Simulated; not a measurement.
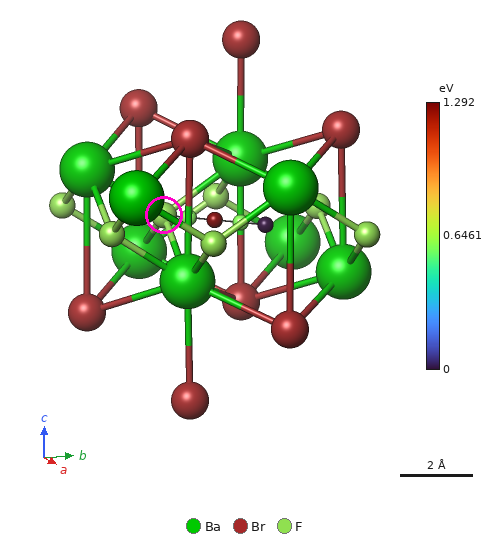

A nudged-elastic-band calculation for a defect cell of composition Ba$_{8}$Br$_{8}$F$_{7}$ with an F vacancy (23 atoms in the cell). Images are numbered from 0 (start) to 4 (end). The start is drawn whole; smaller spheres mark the moving atoms (F) in the later images, joined by lines and coloured by the energy of the image relative to the start. The picture is a ball-and-stick view of the atoms within 5.2 Å of the middle of the path, seen slightly off an axis. The moving atom is ringed, with any periodic copies. Bonds to atoms that aren't drawn are left out.

Method: DFT, PAW plane waves, PBE. Set-up: plane-wave cutoff 420 eV; k-point mesh 2 × 2 × 2; Fermi-Dirac smearing 0.1 eV; 3 movable images; climbing image; force threshold 0.1 eV/Å; iteration limit 40.

What moves, how far, and at what cost in energy?

Answer. It is a vacancy jump: a nearby atom moves into the empty site and leaves its own site empty. An F atom travels furthest, 3.18 Å from end to end, along [1 1 0], on a straight line. At the highest image its nearest neighbour (Ba) is 2.40 Å away, against 2.67 Å at the start, and the surrounding atoms stand up to 0.22 Å off the mean of their end positions. The two ends have the same energy, and the highest point, image 2, lies 1.29 eV above the start. The band converged in 5 iterations. The largest component of the band force went from 1.9 to 0.043 eV/Å. The climbing image converged on the top of the path. Its curvatures weren't checked. The force threshold of 0.1 eV/Å is loose, so the barrier is approximate.

Limits of the set-up: the cell has an odd number of electrons but was run without spin polarisation; the k-point mesh is coarse for a cell with partly filled bands; the periodic images lie only 7.4 Å apart, so the values are limited by the cell's size.

The run took 5.2 min on 4 threads of Arm Neoverse V2, on a shared host, peak memory 3 GiB.
